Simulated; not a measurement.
Run report: LiAl27, geometry relaxation (part 1 of 2)

- system: LiAl27 (defect cell, 28 atoms in the cell)
- method: DFT, PBE, dispersion d3bj, plane waves, PAW, no spin polarisation

The structure derives from a Materials Project entry.

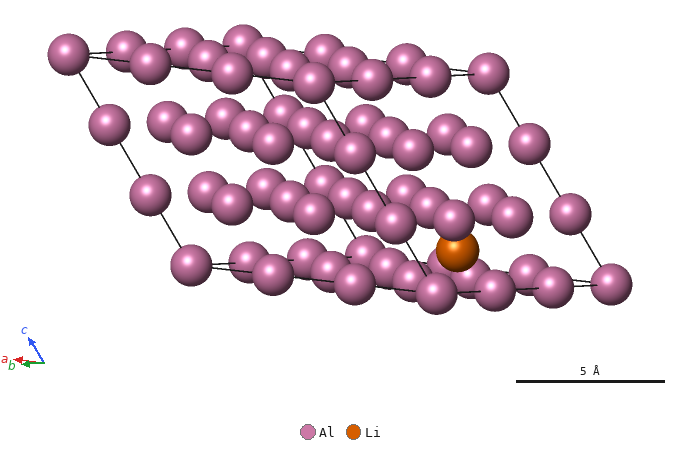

Fig. 1: The starting structure (spheres-only view of the cell of the calculation, seen at an oblique angle).

**Summary**

- outcome: converged
- electrons treated: 84
- free energy: −14723.7585 eV
- Fermi energy: 8.002 eV
- gap on the k-point mesh: none (metallic)
- final volume: 445.63 Å³
- largest force (length of the vector) at the end: 0.002 eV/Å
- hardware: 4 threads of Intel Xeon (Granite Rapids), 16 GiB of memory available, shared host
- wall time: 40 s (CPU time 2.6 min)
- peak memory: 1.1 GiB

**Remarks**

Settings noted for this run: scf.eigensolver.kind set to davidson; hamiltonian.dispersion set to d3bj; scf.occupations.method set to methfessel_paxton (from gaussian).

**Input**
```yaml
crystal:
  lattice:
    - [0.0, 6.0624313821, -6.0624313821]
    - [-6.0624313821, 0.0, -6.0624313821]
    - [-6.0624313821, 6.0624313821, 0.0]
  atoms:
    - { symbol: Al, position: [0.6666666667, 0.6666666667, 0.0] }
    - { symbol: Al, position: [0.3333333333, 0.6666666667, 0.0] }
    - { symbol: Al, position: [0.6666666667, 0.3333333333, 0.0] }
    - { symbol: Al, position: [0.0, 0.6666666667, 0.0] }
    - { symbol: Al, position: [0.3333333333, 0.3333333333, 0.0] }
    - { symbol: Al, position: [0.6666666667, 0.0, 0.0] }
    - { symbol: Al, position: [0.0, 0.3333333333, 0.0] }
    - { symbol: Al, position: [0.3333333333, 0.0, 0.0] }
    - { symbol: Al, position: [0.0, 0.0, 0.0] }
    - { symbol: Al, position: [0.6666666667, 0.6666666667, 0.3333333333] }
    - { symbol: Al, position: [0.3333333333, 0.6666666667, 0.3333333333] }
    - { symbol: Al, position: [0.6666666667, 0.3333333333, 0.3333333333] }
    - { symbol: Al, position: [0.0, 0.6666666667, 0.3333333333] }
    - { symbol: Al, position: [0.3333333333, 0.3333333333, 0.3333333333] }
    - { symbol: Al, position: [0.6666666667, 0.0, 0.3333333333] }
    - { symbol: Al, position: [0.0, 0.3333333333, 0.3333333333] }
    - { symbol: Al, position: [0.3333333333, 0.0, 0.3333333333] }
    - { symbol: Al, position: [0.0, 0.0, 0.3333333333] }
    - { symbol: Al, position: [0.6666666667, 0.6666666667, 0.6666666667] }
    - { symbol: Al, position: [0.3333333333, 0.6666666667, 0.6666666667] }
    - { symbol: Al, position: [0.6666666667, 0.3333333333, 0.6666666667] }
    - { symbol: Al, position: [0.0, 0.6666666667, 0.6666666667] }
    - { symbol: Al, position: [0.3333333333, 0.3333333333, 0.6666666667] }
    - { symbol: Al, position: [0.6666666667, 0.0, 0.6666666667] }
    - { symbol: Al, position: [0.0, 0.3333333333, 0.6666666667] }
    - { symbol: Al, position: [0.3333333333, 0.0, 0.6666666667] }
    - { symbol: Al, position: [0.0, 0.0, 0.6666666667] }
    - { symbol: Li, position: [0.1937882169, 0.4976140375, 0.1568266087] }
basis:
  ecutwfc: 420
  xc_grid: 2
kpoints:
  mp_grid: { grid: [3, 3, 3], shift: [0.0, 0.0, 0.0] }
hamiltonian:
  xc: pbe
  dispersion: d3bj
scf:
  occupations: { method: methfessel_paxton, width: 0.1 }
  eigensolver: { kind: davidson }
output:
  forces: true
  eigenvalues: true
relax:
  adjacent_minimum: "off"
  f_tol: 0.02
  max_steps: 60
```

Launched with:
```bash
dft run input.yaml --threads 4 --pin off --max-ram 8192MiB --backend cpu --events-out ev --progress --plain --runs-dir out
```

**The program's output**
```
Engine: dft, x86_64-unknown-linux-gnu
Pseudopotentials: kind: paw
Pseudopotential: Al, paw, valence charge 3, recommended cutoff 420 eV (normal), Al.paw
Pseudopotential: Li, paw, valence charge 3, recommended cutoff 420 eV (normal), Li.paw
Functional definition: PBE
  parameter kappa = 0.804
  parameter beta = 0.06672455060314922
  exchange = pbe_x(kappa = kappa, mu = beta*pi^2/3)
  correlation = pbe_c(beta = beta)
Crystal: 28 atoms, lattice volume = 445.626 Å³
Basis set: ecut = 420 eV, 8657 PW (Γ), exchange–correlation on 120×120×120 points (8 copies of the dense FFT grid, shifted against one another)
Bands: 70, of which v1, the nominal top of the filled ones, is band 42 counted from 1 (41 counted from 0)
Symmetry: 1 space group operations
Space group: P1 (ITA 1), of the structure as read, at distance tolerance 7.6e-5 Å
k-points: 14 of 27 (time reversal used)
Non-local potential: Al, projectors of the file, l = 0: 2, l = 1: 2, l = 2: 1
Non-local potential: Li, projectors of the file, l = 0: 3, l = 1: 2, l = 2: 1
PAW form: soft (Blöchl's): semilocal exchange-correlation on the pseudo side does not see the compensation charge
PAW one-centre angular grid: Al, 110 points (default); XC on 64 Gauss nodes
PAW one-centre angular grid: Li, 110 points (default); XC on 64 Gauss nodes
Initial density: superposition of atomic densities (neutral atoms: chi_scale 0, normalization atom), corrected by the library's trained network
Initial wavefunctions: pseudopotential atomic-orbital guess
Functional: x = pbe(κ = 0.804, μ = 0.2195149727645171), c = pbe(β = 0.06672455060314922)
SCF iter   1: F=—  HF=-14721.737344 eV  |F-HF|=—  |Δ(HF+E_count)|=         —  Δρ=1.72e-3  dr2=4.98e-2  ethr=1.77e-3  ⟨swp⟩=16.2  Hψ=6328  notcnv=5
preconditioner: auto → Kerker (q_TF=auto, 2.066 Å⁻¹)  [metal: Δε(μ)=0.056 eV  Ē_g=6.787 eV  σ=0.100 eV  W_gap=0.42  n_scr=58 (ndim 8)  ℏωp=15.9 eV  f_vac=0.000  D(μ)=20.92/eV (n_scr^D=168)]
SCF iter   2: F=—  HF=-14721.735470 eV  |F-HF|=—  |Δ(HF+E_count)|=   1.87e-3  S|Δr|=    0.00e0  Δρ=1.03e-3  dr2=1.40e-2  ethr=5.93e-5  ⟨swp⟩=9.2  Hψ=2086  notcnv=3  defer=18
iter 3 solved again at ethr=1.53e-7 eV; its pass at ethr=1.66e-5 eV (dr2=1.29e-4 eV) is discarded
SCF iter   3: F=—  HF=-14721.733791 eV  |F-HF|=—  |Δ(HF+E_count)|=   1.68e-3  S|Δr|=    0.00e0  Δρ=1.50e-4  dr2=2.41e-4  ethr=1.53e-7  ⟨swp⟩=5.5  Hψ=4822  notcnv=0  defer=5
eigensolver tolerance schedule calibrated: the retry pair's looser diagonalisation under-reported the residual by θ = 0.47 (0.23/decade); ethr = c·dr2/N_el runs at the constant in force after the calibration composes with the one it found (an armed cap, an earlier calibration), c = 1.9e-2
SCF iter   4: F=—  HF=-14721.734395 eV  |F-HF|=—  |Δ(HF+E_count)|=   6.04e-4  S|Δr|=    0.00e0  Δρ=4.06e-5  dr2=1.96e-5  ethr=5.47e-8  ⟨swp⟩=4.3  Hψ=2019  notcnv=0  defer=4
SCF iter   5: F=-14721.734391 eV  HF=-14721.734392 eV  |F-HF|=8.13e-7  |Δ(HF+E_count)|=   3.54e-6  S|Δr|=    0.00e0  Δρ=8.30e-6  dr2=1.04e-6  ethr=4.45e-9  ⟨swp⟩=4.1  Hψ=2245  notcnv=0  defer=1
SCF 1 converged in 5 iterations: F = -14721.734391 eV  dr2 = 1.04e-6
  Residual-converged pass: ⟨swp⟩=3.0  Hψ=1835  notcnv=0  max |occ|·‖R‖ = 6.2e-5 eV (tolerance 6.7e-5 eV)  dr2=9.84e-7  dr2_onsite=1.86e-8  max |Δocc| = 1.7e-8
  greatest PAW one-centre occupation: 1.001 electrons in one spin orbital (limit 2), on the Li atom at site 27 (counted from 0), in its partial waves of l = 0
relax step   1: F+E_penalty+E_count = -14721.73439107 eV  Δ(F+E_penalty+E_count) = +0.000e0 eV  max|allowed force component| = 4.123e0 eV/Å  Δτ_max = 0.0000 Å  (5 SCF iters, dr2 threshold 1.00e-5 eV, accepted)
Initial density: handed on by an earlier stage of this run
Initial wavefunctions: those handed on with the density
iter 1 solved again at ethr=7.01e-4 eV; its pass at ethr=1.00e-1 eV (dr2=5.89e-1 eV) is discarded
SCF iter   1: F=—  HF=-14723.091912 eV  |F-HF|=—  |Δ(HF+E_count)|=         —  Δρ=5.02e-3  dr2=6.75e-1  ethr=7.01e-4  ⟨swp⟩=6.9  Hψ=5337  notcnv=0  defer=4
preconditioner: auto → Resta (q_TF=auto, 2.066 Å⁻¹)  ε∞=6.5  [insulator: Δε(μ)=0.076 eV  Ē_g=6.794 eV  σ=0.100 eV  W_gap=0.59  n_scr=58 (ndim 8)  ℏωp=15.9 eV  f_vac=0.000  D(μ)=13.15/eV (n_scr^D=88)  ε∞_Penn≈6.5]
iter 2 solved again at ethr=4.58e-5 eV; its pass at ethr=7.01e-4 eV (dr2=3.84e-2 eV) is discarded
SCF iter   2: F=—  HF=-14722.978639 eV  |F-HF|=—  |Δ(HF+E_count)|=   1.13e-1  S|Δr|=    0.00e0  Δρ=1.83e-3  dr2=3.65e-2  ethr=4.58e-5  ⟨swp⟩=4.1  Hψ=3967  notcnv=0  defer=1
SCF iter   3: F=—  HF=-14722.970737 eV  |F-HF|=—  |Δ(HF+E_count)|=   7.90e-3  S|Δr|=    0.00e0  Δρ=7.37e-4  dr2=3.73e-3  ethr=4.35e-5  ⟨swp⟩=2.7  Hψ=1609  notcnv=0
SCF iter   4: F=—  HF=-14722.970836 eV  |F-HF|=—  |Δ(HF+E_count)|=   9.93e-5  S|Δr|=    0.00e0  Δρ=1.80e-4  dr2=3.38e-4  ethr=4.44e-6  ⟨swp⟩=4.6  Hψ=2387  notcnv=0
SCF iter   5: F=-14722.970760 eV  HF=-14722.970783 eV  |F-HF|=2.25e-5  |Δ(HF+E_count)|=   5.33e-5  S|Δr|=    0.00e0  Δρ=5.32e-5  dr2=3.12e-5  ethr=4.03e-7  ⟨swp⟩=3.1  Hψ=1865  notcnv=0
the search or the solves at the SCF's close seem to have found levels that the self-consistency loop had missed (the run counts 1). By its estimate they hold under 1e-12 electrons; where the run keeps them, the occupations were computed again with them
SCF 2 converged in 5 iterations: F = -14722.970760 eV  dr2 = 3.12e-5
  Residual-converged pass: ⟨swp⟩=3.2  Hψ=2214  notcnv=0  max |occ|·‖R‖ = 2.0e-4 eV (tolerance 2.1e-4 eV)  dr2=3.69e-5  dr2_onsite=7.06e-7  max |Δocc| = 6.3e-7
relax step   2: F+E_penalty+E_count = -14722.97076032 eV  Δ(F+E_penalty+E_count) = -1.236e0 eV  max|allowed force component| = 2.575e0 eV/Å  Δτ_max = 0.1071 Å  (5 SCF iters, dr2 threshold 1.00e-4 eV, accepted)
SCF iter   1: F=—  HF=-14723.883660 eV  |F-HF|=—  |Δ(HF+E_count)|=         —  Δρ=6.35e-3  dr2=1.03e0  ethr=1.86e-2  ⟨swp⟩=4.1  Hψ=2543  notcnv=0
preconditioner: auto → Kerker (q_TF=auto, 2.066 Å⁻¹)  [metal: Δε(μ)=0.023 eV  Ē_g=6.805 eV  σ=0.100 eV  W_gap=0.19  n_scr=58 (ndim 8)  ℏωp=15.9 eV  f_vac=0.000  D(μ)=11.89/eV (n_scr^D=64)]
SCF iter   2: F=—  HF=-14723.791025 eV  |F-HF|=—  |Δ(HF+E_count)|=   9.26e-2  S|Δr|=    0.00e0  Δρ=3.64e-3  dr2=3.00e-1  ethr=1.23e-3  ⟨swp⟩=6.8  Hψ=2448  notcnv=0  defer=8
preconditioner: auto → Resta (q_TF=auto, 2.066 Å⁻¹)  ε∞=6.5  [insulator: Δε(μ)=0.139 eV  Ē_g=6.794 eV  σ=0.100 eV  W_gap=0.55  n_scr=58 (ndim 8)  ℏωp=15.9 eV  f_vac=0.000  D(μ)=11.86/eV (n_scr^D=64)  ε∞_Penn≈6.5]
iter 3 solved again at ethr=2.01e-6 eV; its pass at ethr=3.57e-4 eV (dr2=1.69e-3 eV) is discarded
SCF iter   3: F=—  HF=-14723.741761 eV  |F-HF|=—  |Δ(HF+E_count)|=   4.93e-2  S|Δr|=    0.00e0  Δρ=5.34e-4  dr2=2.45e-3  ethr=2.01e-6  ⟨swp⟩=5.3  Hψ=5428  notcnv=0  defer=2
eigensolver tolerance schedule calibrated: the retry pair's looser diagonalisation under-reported the residual by θ = 0.31 (0.14/decade); ethr = c·dr2/N_el runs at the constant in force after the calibration composes with the one it found (an armed cap, an earlier calibration), c = 5.2e-2
SCF iter   4: F=—  HF=-14723.741600 eV  |F-HF|=—  |Δ(HF+E_count)|=   1.61e-4  S|Δr|=    0.00e0  Δρ=2.10e-4  dr2=1.98e-4  ethr=1.52e-6  ⟨swp⟩=3.1  Hψ=1786  notcnv=0  defer=2
SCF iter   5: F=-14723.741576 eV  HF=-14723.741605 eV  |F-HF|=2.86e-5  |Δ(HF+E_count)|=   5.05e-6  S|Δr|=    0.00e0  Δρ=4.53e-5  dr2=3.49e-5  ethr=1.23e-7  ⟨swp⟩=4.1  Hψ=2350  notcnv=0  defer=1
the search or the solves at the SCF's close seem to have found levels that the self-consistency loop had missed (the run counts 5). By its estimate they hold under 1e-12 electrons; where the run keeps them, the occupations were computed again with them
SCF 3 converged in 5 iterations: F = -14723.741576 eV  dr2 = 3.49e-5
  Residual-converged pass: ⟨swp⟩=3.0  Hψ=1868  notcnv=0  max |occ|·‖R‖ = 2.0e-4 eV (tolerance 2.1e-4 eV)  dr2=3.75e-5  dr2_onsite=1.36e-6  max |Δocc| = 3.4e-7
  greatest PAW one-centre occupation: 1.000 electrons in one spin orbital (limit 2), on the Li atom at site 27 (counted from 0), in its partial waves of l = 0
relax step   3: F+E_penalty+E_count = -14723.74157611 eV  Δ(F+E_penalty+E_count) = -7.708e-1 eV  max|allowed force component| = 1.782e-1 eV/Å  Δτ_max = 0.1695 Å  (5 SCF iters, dr2 threshold 1.00e-4 eV, accepted)
SCF iter   1: F=—  HF=-14723.760122 eV  |F-HF|=—  |Δ(HF+E_count)|=         —  Δρ=1.04e-3  dr2=3.10e-2  ethr=6.53e-4  ⟨swp⟩=4.4  Hψ=2788  notcnv=0
preconditioner: auto → Kerker (q_TF=auto, 2.066 Å⁻¹)  [metal: Δε(μ)=0.031 eV  Ē_g=6.798 eV  σ=0.100 eV  W_gap=0.25  n_scr=58 (ndim 8)  ℏωp=15.9 eV  f_vac=0.000  D(μ)=9.51/eV (n_scr^D=58)]
SCF iter   2: F=—  HF=-14723.757551 eV  |F-HF|=—  |Δ(HF+E_count)|=   2.57e-3  S|Δr|=    0.00e0  Δρ=6.36e-4  dr2=1.08e-2  ethr=3.68e-5  ⟨swp⟩=3.0  Hψ=1774  notcnv=0
iter 3 solved again at ethr=1.04e-7 eV; its pass at ethr=1.29e-5 eV (dr2=8.76e-5 eV) is discarded
SCF iter   3: F=—  HF=-14723.756066 eV  |F-HF|=—  |Δ(HF+E_count)|=   1.49e-3  S|Δr|=    0.00e0  Δρ=1.16e-4  dr2=2.62e-4  ethr=1.04e-7  ⟨swp⟩=5.5  Hψ=4843  notcnv=0
eigensolver tolerance schedule calibrated: the retry pair's looser diagonalisation under-reported the residual by θ = 0.67 (0.32/decade); ethr = c·dr2/N_el runs at the constant in force after the calibration composes with the one it found (an armed cap, an earlier calibration), c = 9.9e-3
SCF iter   4: F=—  HF=-14723.756511 eV  |F-HF|=—  |Δ(HF+E_count)|=   4.45e-4  S|Δr|=    0.00e0  Δρ=3.87e-5  dr2=2.97e-5  ethr=3.08e-8  ⟨swp⟩=4.7  Hψ=2416  notcnv=0
SCF iter   5: F=—  HF=-14723.756506 eV  |F-HF|=—  |Δ(HF+E_count)|=   5.06e-6  S|Δr|=    0.00e0  Δρ=9.84e-6  dr2=2.55e-6  ethr=3.49e-9  ⟨swp⟩=4.1  Hψ=2181  notcnv=0
SCF iter   6: F=-14723.756505 eV  HF=-14723.756505 eV  |F-HF|=4.83e-8  |Δ(HF+E_count)|=   4.10e-7  S|Δr|=    0.00e0  Δρ=1.37e-6  dr2=5.46e-8  ethr=3.00e-10  ⟨swp⟩=4.8  Hψ=2582  notcnv=0
SCF 4 converged in 6 iterations: F = -14723.756505 eV  dr2 = 5.46e-8
  Residual-converged pass: ⟨swp⟩=2.0  Hψ=1579  notcnv=0  max |occ|·‖R‖ = 2.8e-5 eV (tolerance 3.0e-5 eV)  dr2=5.51e-8  dr2_onsite=7.62e-10  max |Δocc| = 7.2e-9
relax step   4: F+E_penalty+E_count = -14723.75650516 eV  Δ(F+E_penalty+E_count) = -1.493e-2 eV  max|allowed force component| = 4.742e-2 eV/Å  Δτ_max = 0.0446 Å  (6 SCF iters, dr2 threshold 1.99e-6 eV, accepted)
SCF iter   1: F=—  HF=-14723.758223 eV  |F-HF|=—  |Δ(HF+E_count)|=         —  Δρ=2.48e-4  dr2=1.54e-3  ethr=2.22e-5  ⟨swp⟩=4.0  Hψ=2600  notcnv=0
preconditioner: auto → Kerker (q_TF=auto, 2.066 Å⁻¹)  [metal: Δε(μ)=0.032 eV  Ē_g=6.796 eV  σ=0.100 eV  W_gap=0.26  n_scr=58 (ndim 8)  ℏωp=15.9 eV  f_vac=0.000  D(μ)=9.55/eV (n_scr^D=58)]
SCF iter   2: F=—  HF=-14723.758007 eV  |F-HF|=—  |Δ(HF+E_count)|=   2.16e-4  S|Δr|=    0.00e0  Δρ=1.55e-4  dr2=5.94e-4  ethr=1.83e-6  ⟨swp⟩=3.0  Hψ=1647  notcnv=0
iter 3 solved again at ethr=6.30e-9 eV; its pass at ethr=7.07e-7 eV (dr2=5.29e-6 eV) is discarded
SCF iter   3: F=—  HF=-14723.757963 eV  |F-HF|=—  |Δ(HF+E_count)|=   4.38e-5  S|Δr|=    0.00e0  Δρ=2.75e-5  dr2=1.39e-5  ethr=6.30e-9  ⟨swp⟩=5.0  Hψ=4775  notcnv=0
eigensolver tolerance schedule calibrated: the retry pair's looser diagonalisation under-reported the residual by θ = 0.62 (0.30/decade); ethr = c·dr2/N_el runs at the constant in force after the calibration composes with the one it found (an armed cap, an earlier calibration), c = 1.1e-2
SCF iter   4: F=—  HF=-14723.758468 eV  |F-HF|=—  |Δ(HF+E_count)|=   5.04e-4  S|Δr|=    0.00e0  Δρ=7.54e-6  dr2=6.60e-7  ethr=1.81e-9  ⟨swp⟩=4.8  Hψ=2503  notcnv=0
SCF iter   5: F=-14723.758468 eV  HF=-14723.758468 eV  |F-HF|=1.42e-8  |Δ(HF+E_count)|=   1.14e-7  S|Δr|=    0.00e0  Δρ=1.19e-6  dr2=1.89e-8  ethr=8.64e-11  ⟨swp⟩=4.1  Hψ=2371  notcnv=0
SCF 5 converged in 5 iterations: F = -14723.758468 eV  dr2 = 1.89e-8
  Residual-converged pass: ⟨swp⟩=3.0  Hψ=1849  notcnv=0  max |occ|·‖R‖ = 6.3e-6 eV (tolerance 6.7e-6 eV)  dr2=1.75e-8  dr2_onsite=5.22e-10  max |Δocc| = 5.7e-10
relax step   5: F+E_penalty+E_count = -14723.75846758 eV  Δ(F+E_penalty+E_count) = -1.962e-3 eV  max|allowed force component| = 2.107e-3 eV/Å  Δτ_max = 0.0060 Å  (5 SCF iters, accepted)
```

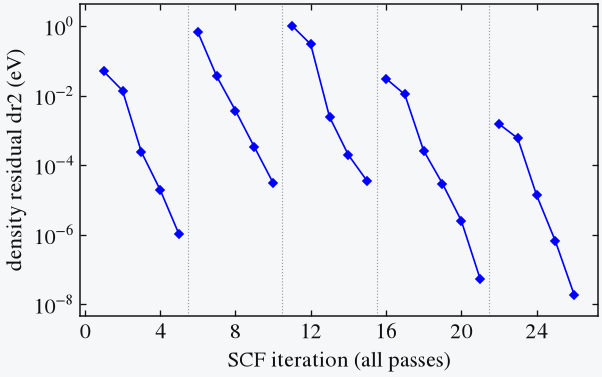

Fig. 2: Convergence of the self-consistent field: density residual dr2 against the SCF iteration. The dotted lines part the SCF passes of the relaxation: geometry steps, rejected trials and re-solves on a re-selected basis. The 5 passes take 5 to 6 iterations each, 26 in all.

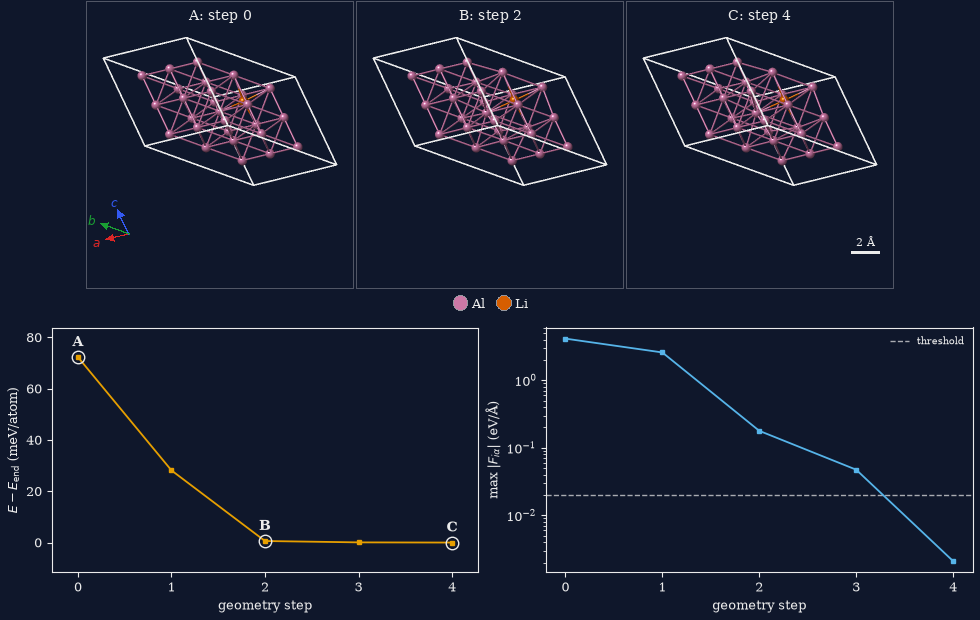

Fig. 3: Frames of the relaxation (ball-and-stick view of the cell of the calculation (origin shifted), seen at an oblique angle) above the curves, on which the letters mark them (the first geometry is step 0 here and step 1 in the log).

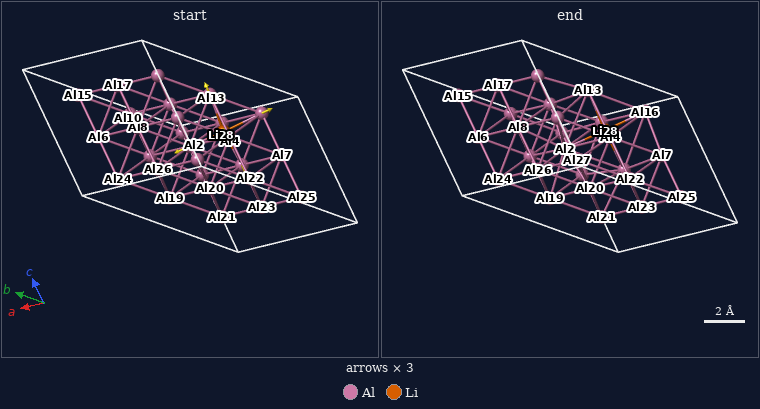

Fig. 4: Before (left) and after (right) the relaxation, at one scale (ball-and-stick view of the cell of the calculation (origin shifted), seen at an oblique angle). The yellow arrows give the displacements, magnified 3 times. Over 4 geometry steps the energy falls by 72.3 meV per atom. The largest force component goes from 4.1 to 0.0021 eV/Å. Al2 moves most: 0.30 Å. By element the largest moves are Al 0.30 Å, Li 0.12 Å. The cell stays as it was. Among the contacts that change: Al2–Al14 2.858 → 3.272 Å, Al2–Al5 2.858 → 3.264 Å, Al2–Al13 2.858 → 3.238 Å, Al2–Li28 1.875 → 2.255 Å. Among the angles that change: Al5–Li28–Al13 169.6° → 175.9°, Al4–Li28–Al14 170.5° → 176.2°, Al2–Li28–Al16 172.7° → 177.7°. (Atoms are counted from 1 in the order of the input.)

```
SCF converged after 5 iterations
Stability not checked: this state was not tested for a lower state beside it, because cold or Methfessel-Paxton smearing, or corrected tetrahedra, fill the levels in a way that the test cannot read (fill_not_monotonic; see scf.lower_state_search)
Free energy (F): -14723.758468 eV
Harris-Foulkes:  -14723.758468 eV  (|F-HF|=1.42e-8)
Internal energy: -14723.763299 eV  (E = F + TS)
E sigma→0 (E₀):  -14723.759675 eV
Entropy (-TS):   0.004831 eV (0.173 meV/atom)
Fermi energy:    8.002008 eV
Step filling:    the computed levels leave a gap of 0.0006 eV = 0.0 smearing widths at the electron count; against every level under it full and every level over it empty, smearing changes F+E_penalty+E_count by -7.401 meV and its σ→0 estimate by -8.609 meV
--- Per-component energies (eV) ---
  E_band       = 223.152872
  E_kinetic    = 650.810928
  E_local      = 133.797186  (includes V_loc(G=0)·N_el)
  E_nonlocal   = 249.715820
  E_hartree    = 52.015939
  E_xc         = -1088.437277
  E_vxc        = -802.064166  (∫ρ·V_xc dr)
  E_paw        = -12641.089065  (= ΣΔE_a)
  E_vpaw       = -113.138444  (= ΣTr[D̂ρ^β])
  E_aug_tail   = -0.000044  (compensation charges beyond the density's cutoff)
  E_ewald      = -2070.960525
  E_disp       = -9.616261  (pairwise vdW)
  E_smearing   = 0.004831  (= −TS)
  E_closure    = 0.000000  (closes the sum)
  Σ components = -14723.758468   (vs F -14723.758468, Δ=0.00e0)
```
